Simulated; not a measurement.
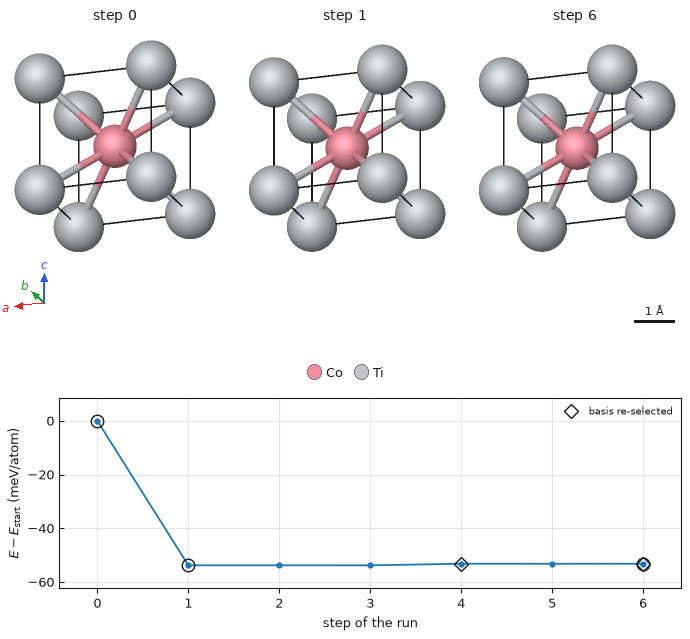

Frames of a relaxation of a crystal of TiCo (set up in Pm-3m), marked on the history of the run. The picture is a ball-and-stick view of the cell of the calculation, seen from a free direction.

The run lets cell and atoms move.

Level of theory: Kohn-Sham DFT of a periodic cell, LDA, built-in PAW.

Input
```yaml
crystal:
  lattice:
    - [2.98611099, 0.0, 0.0]
    - [0.0, 2.98611099, 0.0]
    - [0.0, 0.0, 2.98611099]
  atoms:
    - { symbol: Co, position: [0.5, 0.5, 0.5], spin: 2.0 }
    - { symbol: Ti, position: [0.0, 0.0, 0.0], spin: 1.0 }
hamiltonian:
  xc: lda
  pseudopotentials: { kind: paw }
magnetization:
  spin_polarized: true
kpoints:
  mp_grid: { grid: [9, 9, 9] }
scf:
  occupations: { method: fermi_dirac, width: 0.05 }
output:
  forces: true
  stress: true
relax:
  f_tol: 0.01
  max_steps: 40
  cell: { stress_tol: 0.05 }
```

Launched with:
```bash
dft run input.yaml --threads 2 --pin off --max-ram 5632MiB --backend cpu --events-out ev --progress --plain --runs-dir out
```

### What happens along the run?

No atom moves by more than 0.005 Å relative to the cell. The drawn cell changes as follows: a = b = c 2.986 → 2.903 Å (−2.8 %); the volume changes by −8.1 %. Some distances before and after: Ti–Ti 2.986 → 2.903 Å, Co–Ti 2.586 → 2.514 Å. The space group stays Pm-3m (No. 221). After 4 accepted moves (6 points after the start) the energy has fallen by 53.2 meV per atom. All forces vanish by symmetry, so only the cell relaxes. The pressure goes from −14.70 to 0.00 GPa. At 2 points the geometry stayed and the basis and grid were re-selected for the new cell (energy shift of 0.6 meV per atom at most each time). Energy changes below include the shifts from bases selected anew. From step 0 to 1: volume −8.3 %, energy −53.8 meV per atom. From step 1 to 6: volume +0.2 %, energy +0.6 meV per atom.

```
step  E − E(0), meV/atom  pressure, GPa  volume, Å³/atom                      note
   0                0.00         -14.70           13.313                          
   1              -53.78           0.48           12.214                          
   2              -53.79          -0.07           12.246                          
   3              -53.79           0.00           12.242                          
   4              -53.19          -0.10           12.242  same geometry, new basis
   5              -53.20           0.00           12.236                          
   6              -53.19           0.00           12.236  same geometry, new basis
```

Limits of the set-up: only the magnetic order of this start and cell was tried (total moment 0.4 μB per cell).

The LDA cell relaxation behind this (2 atoms in its input) needed 7.1 s of wall time on 2 threads of Intel Xeon Platinum 8488C (Sapphire Rapids), with a peak memory of 0.39 GiB. The host was shared, so the time is rough. The program was a development build.
